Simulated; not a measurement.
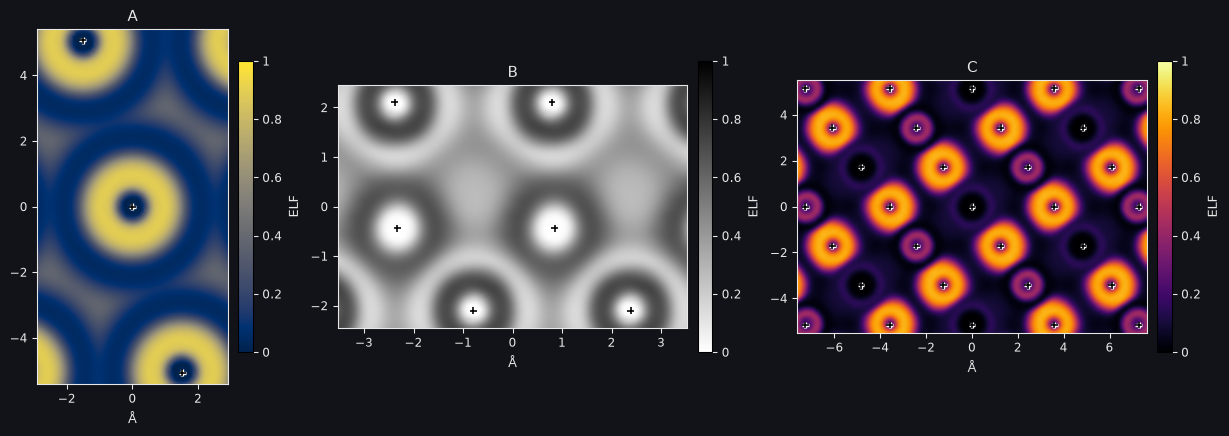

The ELF of 3 systems, each on a plane through atoms (crosses mark nuclei in the plane).

The calculation used an electronic-structure code, Kohn-Sham DFT of a periodic cell, PBE, built-in PAW.

System 1: Cs, the (11̄0) plane of the conventional cell. Space group C2/m; a cell that goes back to a database of computed crystals (as listed there, or changed since), not necessarily the ambient phase.

```
Cs
1.0
     6.03802    0.00000    0.00000
     0.00000    8.67626    0.00000
    -2.57494    0.00000    4.41389
Cs
2
Direct
  0.00000 0.00000 0.50000
  0.50000 0.50000 0.50000
```

System 2: MgZnO2, the (110) plane of the conventional cell. Space group R-3m; a cell that goes back to a database of computed crystals (as listed there, or changed since), not necessarily the ambient phase; computed pressure about 10 GPa in this cell.

```
Zn Mg O
1.0
     2.98150    0.00000    0.00000
    -1.49075    2.58205    0.00000
     0.00000    0.00000   14.53648
Zn Mg O
3 3 6
Direct
  0.33333 0.66667 0.16667
  0.00000 0.00000 0.50000
  0.66667 0.33333 0.83333
  0.00000 0.00000 0.00000
  0.66667 0.33333 0.33333
  0.33333 0.66667 0.66667
  0.66667 0.33333 0.08042
  0.33333 0.66667 0.41375
  0.00000 0.00000 0.74709
  0.00000 0.00000 0.25291
  0.66667 0.33333 0.58625
  0.33333 0.66667 0.91958
```

System 3: CoB2W2, the (001) plane of the conventional cell. Space group P1; changed on purpose from its base cell (atoms moved at random by about 0.05 A); not relaxed (largest force 1.2 eV/Å); computed pressure about 4 GPa in this cell; the program warned that a starting moment wasn't kept; spin-polarised, but the moments vanished.

**Match each panel to its system.**

Panel A is system 1, Cs: the plane holds Cs. Cs–Cs (5.29 Å): the ELF is about 0.10 at the midpoint (no shared electron pair shows on this line). Panel B is system 3, CoB2W2: the plane holds W and B. B–W (2.26 Å): the ELF peaks at about 0.65 in the valence shell of B, 0.7 Å from its nucleus, and is about 0.30 at the midpoint. Panel C is system 2, MgZnO2: the plane holds Zn, Mg and O. Mg–O (2.08 Å): the ELF peaks at about 0.85 in the valence shell of O, 0.6 Å from its nucleus, and is about 0.30 at the midpoint (a closed-shell, largely ionic contact).

Cost: 3 timed runs behind this (PBE single point) needed 2.3 s to 3.1 min of wall time each, on 2 threads of Arm Neoverse V1 or Arm Neoverse V2. Launch command: `dft run input.yaml --threads 2 --pin off --max-ram 5120MiB --backend cpu --events-out ev --progress --plain --runs-dir out`. The hosts were shared with other jobs. The program was a development build.
